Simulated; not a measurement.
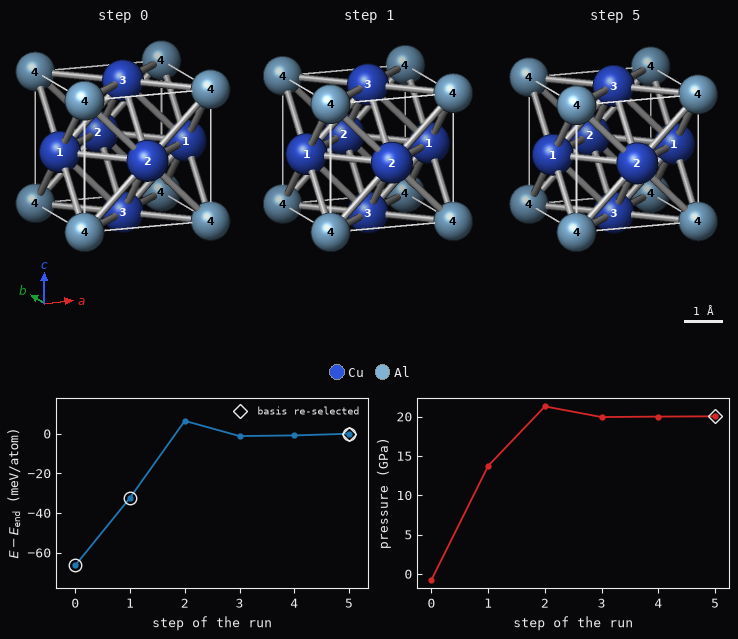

Frames of a relaxation of a crystal of AlCu₃ (set up in Pm-3m), marked on the history of the run. Style: ball-and-stick. Shown: the cell of the calculation, slightly off an axis.

The run lets cell and atoms move.

The calculation used an electronic-structure code, Kohn-Sham DFT of a periodic cell, PBEsol, built-in PAW.

Input file:
```yaml
crystal:
  lattice:
    - [3.63737667, 0.0, 0.0]
    - [0.0, 3.63737667, 0.0]
    - [0.0, 0.0, 3.63737667]
  atoms:
    - { symbol: Cu, position: [0.0, 0.5, 0.5] }
    - { symbol: Cu, position: [0.5, 0.0, 0.5] }
    - { symbol: Cu, position: [0.5, 0.5, 0.0] }
    - { symbol: Al, position: [0.0, 0.0, 0.0] }
hamiltonian:
  xc: pbesol
  pseudopotentials: { kind: paw }
kpoints:
  mp_grid: { grid: [7, 7, 7] }
scf:
  occupations: { method: fermi_dirac, width: 0.05 }
output:
  forces: true
  stress: true
  eigenvalues: true
relax:
  f_tol: 0.01
  max_steps: 40
  cell: { stress_tol: 0.05, p_target: 20.0 }
```

Run as
```bash
dft run input.yaml --threads 2 --pin off --max-ram 5632MiB --backend cpu --events-out ev --progress --plain --runs-dir out
```

### Describe the path.

After 4 accepted moves (5 points after the start) the energy has risen by 66.4 meV per atom. With the target pressure of 20 GPa, the enthalpy E + pV changes by −87.4 meV per atom. All forces vanish by symmetry, so only the cell relaxes. The pressure goes from −0.75 to 20.04 GPa. At 1 point the geometry stayed and the basis and grid were re-selected for the new cell (energy shift of 0.9 meV per atom at most each time). The atoms keep their places relative to the cell (all moves are under 0.005 Å). The drawn cell changes as follows: a = b = c 3.637 → 3.509 Å (−3.5 %); the volume changes by −10.2 %. Some distances before and after: Cu1–Cu2 2.572 → 2.481 Å, Cu1–Al4 2.572 → 2.481 Å. The space group stays Pm-3m (No. 221). The run took 7.4 s on 2 threads of Arm Neoverse V1 (shared host), peak memory 0.33 GiB. Energy changes below include the shifts from bases selected anew. From step 0 to 1: volume −7.7 %, energy +34.1 meV per atom. From step 1 to 5: volume −2.7 %, energy +32.3 meV per atom.
